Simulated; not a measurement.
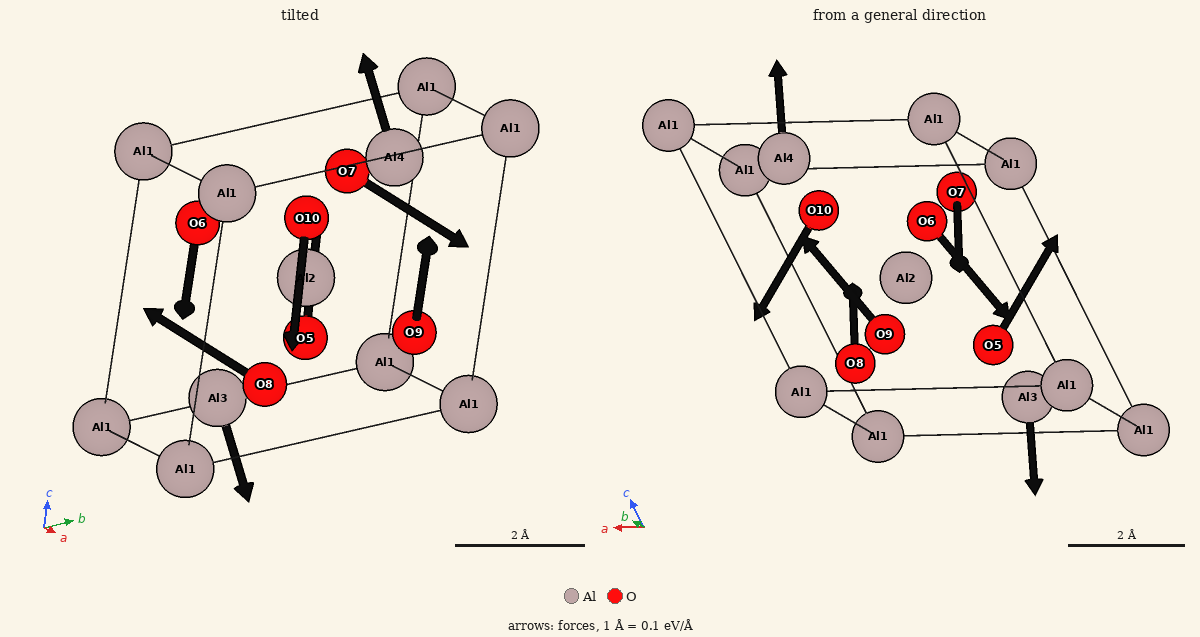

View slightly off an axis and from a general direction, drawn as a spheres-only model. The parallelepiped is the cell (the run's own, in a reduced setting). The arrows are the computed forces on the atoms.

System: Al$_{2}$O$_{3}$. Method used: DFT r2SCAN, scalar-relativistic, plane waves, PAW. It ran with cutoff 500 eV, k-points about 0.27 Å⁻¹ apart, Gaussian smearing of 0.05 eV, no spin polarisation.

**Do the forces show a relaxed structure?**

No. The atoms still feel forces of up to about 0.19 eV/Å, above a usual threshold of 0.01 to 0.03 eV/Å.

The model was built from a structure listed in the Materials Project. The cell was then strained or its atoms displaced on purpose. An electronic-structure calculation with the program was run on it.

Cost: the r2SCAN single point behind this (10 atoms in its input) took 11 s on 2 threads of Arm Neoverse V1, with a peak memory of 0.67 GiB. The host was shared, and the program was a development build.
